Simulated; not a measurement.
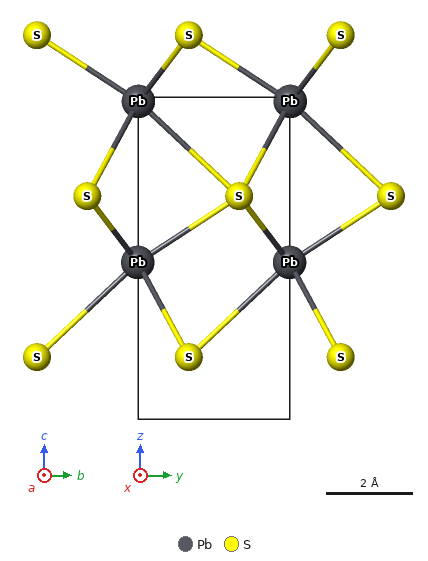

Energy scan for solid PbS (Cmc2_1), in which the cell is strained along z alone, with the atoms kept at their fractional coordinates. x, y and z are the Cartesian axes of the input. The picture shows the reference cell. Style: ball-and-stick. Shown: the cell of the calculation, reduced to other axes, along the a axis. Lengths and directions refer to the drawn axes.

The calculation used an electronic-structure code, DFT LDA, scalar-relativistic, plane waves, PAW. Settings: plane-wave cutoff 420 eV; k-point mesh 10 × 10 × 6; occupations gaussian; smearing width 0.03 eV; no spin polarisation. Energies (free energies at the smearing named) are counted from the cell as listed in its source, which wasn't relaxed.

Input file:
```yaml
crystal:
  lattice:
    - [2.05694184, -3.565829265, 0.0]
    - [2.05694184, 3.565829265, 0.0]
    - [0.0, 0.0, 7.55994474]
  atoms:
    - { symbol: Pb, position: [0.00103166, 0.99896834, 0.48673181] }
    - { symbol: Pb, position: [0.99896834, 0.00103166, 0.98673181] }
    - { symbol: S, position: [0.66714548, 0.33285452, 0.69246819] }
    - { symbol: S, position: [0.33285452, 0.66714548, 0.19246819] }
basis:
  ecutwfc: 420
kpoints:
  mp_grid: { grid: [10, 10, 6] }
hamiltonian:
  xc: lda
scf:
  occupations: { method: gaussian, width: 0.03 }
output:
  forces: true
  stress: true
  eigenvalues: true
```

Give the energy at each point (the strain: −0.040, −0.020, 0.000, 0.010, 0.030).

```
strain  E − E(ref) (meV/atom)
−0.040                  −13.0
−0.020                   −9.5
 0.000                    0.0
 0.010                    6.9
 0.030                   24.8
```

The lowest computed point lies at the strain −0.04 (−13.0 meV/atom). The energy is still falling at the end of the range, so the minimum along this coordinate lies there or beyond. The unrelaxed reference is under a pressure of −3.4 GPa, which tilts the curve. The distortion keeps the space group Cmc2_1. At the strain −0.04 the cell of the drawing goes c 7.560 → 7.258 Å.

Cost: 5 of the runs behind this (LDA single point; inputs of 4 atoms) took 30 to 32 s of wall time each (median 31 s), on one thread (processor not recorded). The program was a development build.
